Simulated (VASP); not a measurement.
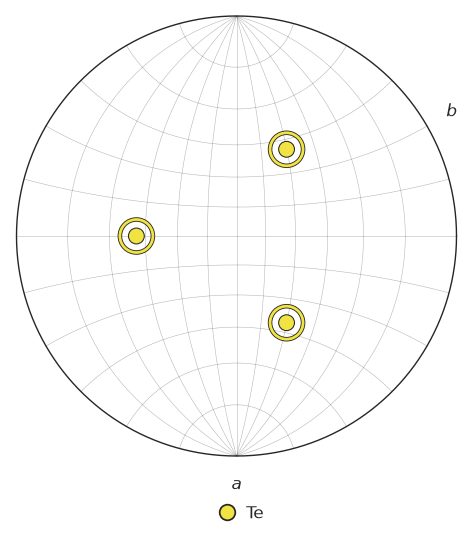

For Te2Mo, a cell listed in the Materials Project, as set up for an electronic-structure calculation: directions from one molybdenum atom at (1/3, 2/3, 0) to its bonded neighbours, in stereographic projection down c (filled: above the plane of the page or in it, open: below). All values are computed from the atomic coordinates in the standard setting (tolerance 0.002 Å).

Neighbours are counted up to 3.49 Å for Te.

```cif
data_structure
_symmetry_space_group_name_H-M 'P 1'
_symmetry_Int_Tables_number 1
_cell_length_a 3.5624
_cell_length_b 3.5624
_cell_length_c 31.5633
_cell_angle_alpha 90.000
_cell_angle_beta 90.000
_cell_angle_gamma 120.000
_cell_volume 346.90
loop_
_atom_site_label
_atom_site_type_symbol
_atom_site_fract_x
_atom_site_fract_y
_atom_site_fract_z
_atom_site_occupancy
Te1 Te 0.00000 0.00000 0.05676 1
Te2 Te 0.33333 0.66667 0.28899 1
Te3 Te 0.33333 0.66667 0.82440 1
Te4 Te 0.33333 0.66667 0.17560 1
Te5 Te 0.33333 0.66667 0.71101 1
Te6 Te 0.00000 0.00000 0.94324 1
Mo1 Mo 0.33333 0.66667 0.00000 1
Mo2 Mo 0.00000 0.00000 0.23231 1
Mo3 Mo 0.00000 0.00000 0.76769 1
```

How many neighbours are there, and at what angles?

6: 6 Te at 2.73 Å. Angles between bonds: 82° (9×), 136° (6×).

What is the site's symmetry in the crystal?

Point group -6m2 (D3h), order 12: one −6 axis, three twofold axes, four mirror planes. In No. 187, P-6m2 this is Wyckoff position 1c.

Time and hardware: the PBE single point behind this (9 atoms in its input) took 3.5 min on one MPI rank of AMD EPYC 9R45 (Zen 5). Command: `mpirun -np 1 vasp_std > vasp.out`. The host was shared, so the time is rough.
